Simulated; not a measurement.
The compound is PbIF (space group P4/nmm, No. 129), taken as the end point of a relaxation with the program, DFT PBE+D3(BJ), scalar-relativistic, plane waves, PAW.

```
Pb I F
1.0
     4.21843    0.00000    0.00000
     0.00000    4.21843    0.00000
     0.00000    0.00000    8.91386
Pb I F
2 2 2
Direct
  0.50000 0.00000 0.16478
  0.00000 0.50000 0.83522
  0.50000 0.00000 0.66035
  0.00000 0.50000 0.33965
  0.00000 0.00000 0.00000
  0.50000 0.50000 0.00000
```

Bonds are taken as F–Pb below 2.9 Å and I–Pb below 3.8 Å; no other contact counts. Simplification: prune 0- and 1-connected atoms, fold 2-connected ones into links.

Derive the underlying net.

The result is a trinodal (4,4,8)-connected, two-periodic (layers) net: F is a 4-connected node; I is a 4-connected node; Pb is an 8-connected node, in the ratio 1:1:1. The layers lie parallel to (001).

| node | links | point symbol | coordination sequence |
| --- | --- | --- | --- |
| F | 4 | 4⁶ | 4 20 20 56 36 |
| I | 4 | 4⁴·6² | 4 20 21 60 36 |
| Pb | 8 | 4¹⁶·6¹² | 8 12 41 28 72 |

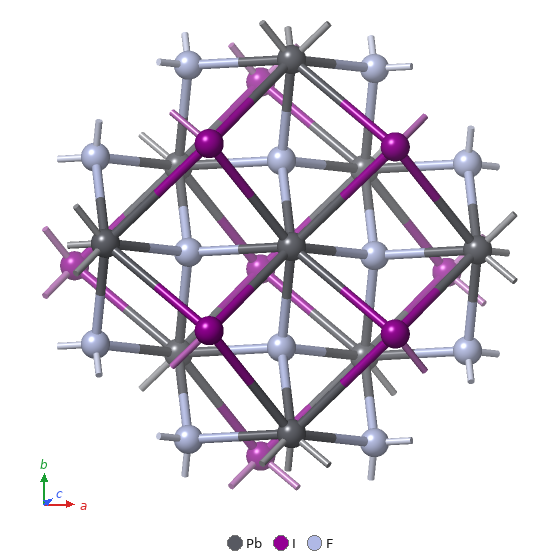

Nodes are coloured by element. One layer is drawn. Short stubs are edges that leave the cut-out.

Cost: a run of the PBE+D3(BJ) cell relaxation behind this (6 atoms in its input) took 76 s (wall time) on one thread of Arm Neoverse V2, with a peak memory of 0.51 GiB. Command: `dft run input.yaml --threads 1 --pin off --max-ram 2560MiB --backend cpu --events-out ev --progress --plain --runs-dir out`. The host was shared with other jobs. The program was a development build.
